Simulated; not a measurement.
**SrPb: densities and their changes**

Space group Cmcm; not relaxed (largest force 0.8 eV/Å); the calculation finds a residual pressure of about 2 GPa at this fixed cell.

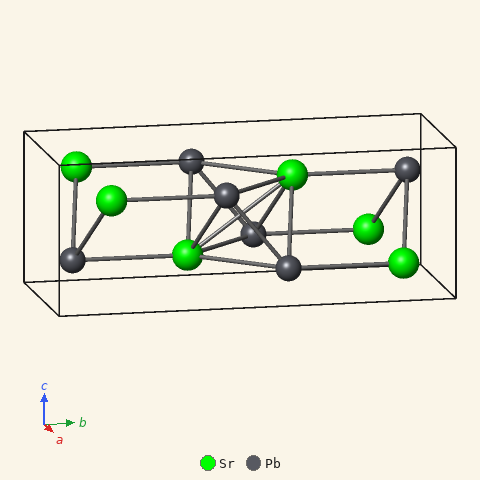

The conventional cell.

The calculation's input:

```
crystal:
  lattice:
    - [0.0, 0.0, 4.648]
    - [-5.018, 0.0, 0.0]
    - [2.509, -6.115, 0.0]
  atoms:
    - { symbol: Sr, position: [0.25, 0.868, 0.736] }
    - { symbol: Sr, position: [0.75, 0.132, 0.264] }
    - { symbol: Pb, position: [0.25, 0.578, 0.156] }
    - { symbol: Pb, position: [0.75, 0.422, 0.844] }
basis:
  ecutwfc: 420
  fft_grid_basis: typed
kpoints:
  mp_grid: { grid: [8, 8, 8] }
hamiltonian:
  xc: pbe
  pseudopotentials: { kind: paw }
scf:
  occupations: { method: gaussian, width: 0.05 }
output:
  forces: true
  stress: true
  eigenvalues: true
  bader: true
  write_density: true
  volumetric_format: npy
  elf: true
```

Command:

```sh
dft run input.yaml --threads 1 --pin off --max-ram 2560MiB --backend cpu --events-out ev --progress --plain --runs-dir out
```

The picture shows the conventional cell (a = 5.02 Å, b = 12.23 Å, c = 4.65 Å, α = 90.00°, β = 90.00°, γ = 90.00°).

All numbers below come from an electronic-structure code, DFT PBE, scalar-relativistic, plane waves, PAW.

Core electrons are frozen (PAW), so the maps are meaningful between the atoms, not at the nuclei.

Part 1: Bonding charge

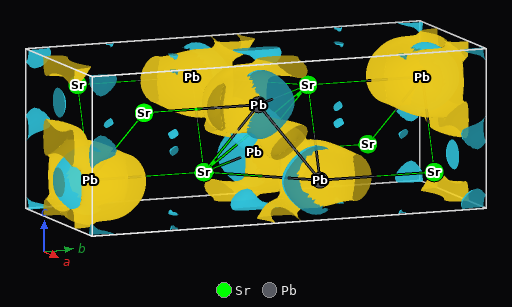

Bonding charge density, ρ(crystal) − Σ ρ(neutral atoms): yellow surfaces at +0.02 and cyan ones at −0.02 e/Å³, in the conventional cell seen slightly off an axis (the regions close to the nuclei are left out). Cores are masked to 1.0 Å (Sr) and 0.9 Å (Pb).

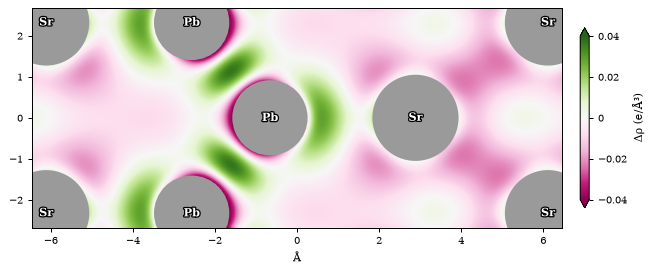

The same field as a map on the (100) plane of the conventional cell, with grey discs over the atomic cores.

Q: What does the deformation density say about the bonding?

A: Pb–Pb (3.01 Å): Δρ is +0.04 e/Å³ at the midpoint.
- Pb–Sr (3.48 Å): Δρ is +0.012 e/Å³ at the midpoint.
- Over the whole cell, outside the masked cores, the largest gain, 0.04 e/Å³, lies 1.5 Å from a lead nucleus, and the largest loss lies at the edge of the masked core of Pb.
- In all about 0.22 e an atom is rearranged against the free atoms.
- Bader charges: Sr +1.24 and Pb −1.24 e. Among metals such charges hang on how the charge between the atoms is shared out.

Part 2: One group of states

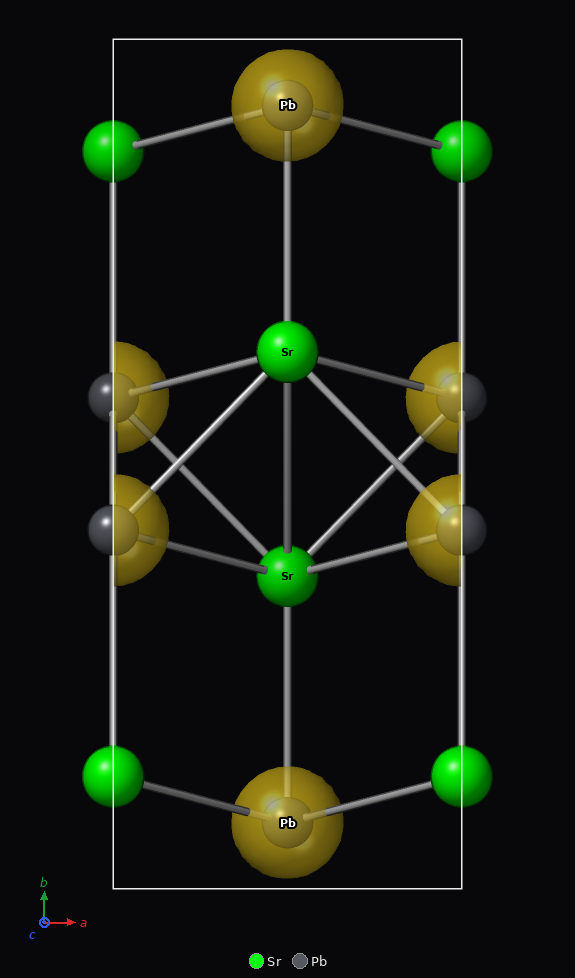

Density of the Kohn–Sham states from −17.2 to −16.4 eV about the Fermi level (a separate group of bands (semicore or deep states)), scaled to one electron a cell: yellow surface at 0.06 1/Å³, in the conventional cell seen along the c axis.

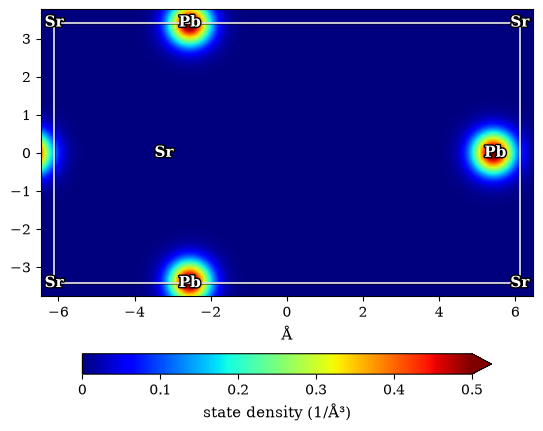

Second picture: a map on the (101) plane of the conventional cell.

Q: Describe these states.

A: Projected on a minimal set of atomic orbitals (Löwdin), they are Pb 5d (over 95 %).
In space (atomic cells sized by Bader volumes) the density divides as Pb over 95 % and Sr little.
It nearly vanishes midway along the shortest Pb–Sr contact.
The group holds 20 electrons when full, in the cell of the calculation (4 atoms).
Little of the density lies between the atoms' surroundings.

Part 3: Change of volume

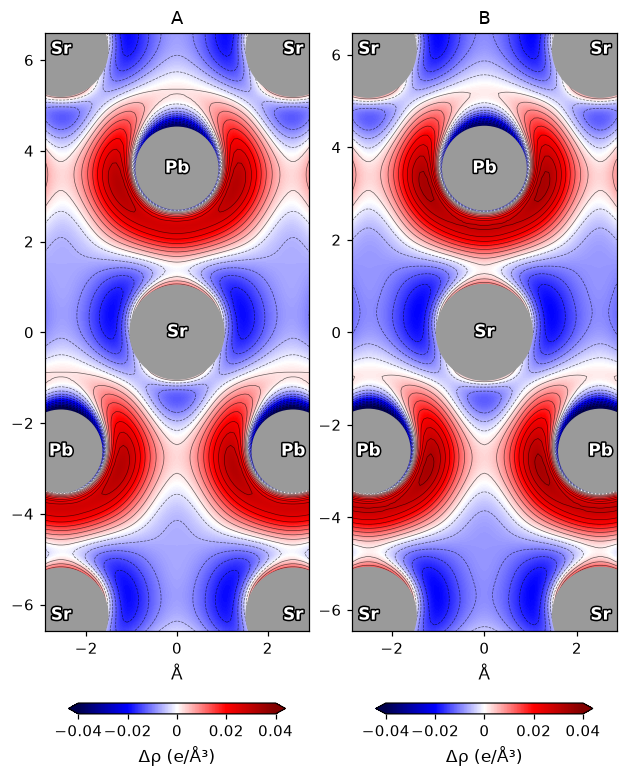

SrPb: deformation density on the (001) plane of the conventional cell at two volumes, with the same fractional coordinates and one colour scale. Grey discs cover the cores. Panel A has 106 % of the volume of panel B.

Q: How do bonds, bonding charge and pressure respond to this change of volume?

A: From B to A, Pb–Sr goes from 3.48 to 3.55 Å, and Δρ at its midpoint from +0.012 to +0.011 e/Å³.
- The pressure is 2.1 GPa in B and 0.2 GPa in A.
- The rearranged charge is 0.22 e an atom in B and 0.21 e in A.
- The scaled cell isn't relaxed: forces reach 0.6 eV/Å.

Part 4: Moving an atom

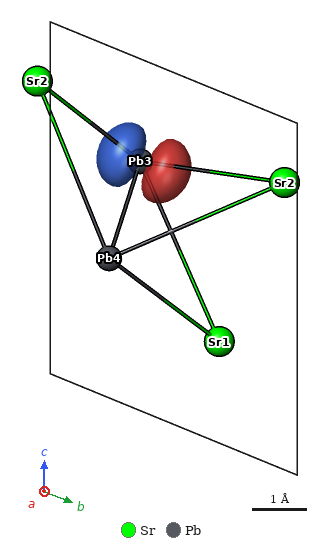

SrPb: one atom of the 4-atom cell (and its periodic copies) was moved a little. Density after less density before, blue at +0.6 and red at −0.6 e/Å³, seen along the a axis; cell a = 4.65 Å, b = 5.02 Å, c = 6.61 Å, α = 112.31°, β = 90.00°, γ = 90.00°. The lobes lie largely inside the PAW sphere, where the density is a smoothed one.

Not relaxed before the move (largest force component 0.8 eV/Å).

Q: Find the displaced atom and its direction.

A: Pb3 moved towards the blue lobe, to the left in the picture. In the run the shift was 0.15 Å along [0 −1 0] in the axes of the cell drawn.

Q: How much does the computed force on the atom change?

A: The force on it changes by 0.37 eV/Å along the move, against it: a stiffness of about 2.5 eV/Å² for this sublattice shift.

Part 5: Putting it together

The two pressures give a mean stiffness −ΔP/Δln V of about 33 GPa over this range, with the atoms held at their fractional positions.

Cost: 4 timed runs behind this (inputs of 4 atoms) took 52 s to 2.8 min of wall time each, on one thread of Arm Neoverse N1. The hosts were shared, and the program was a development build.
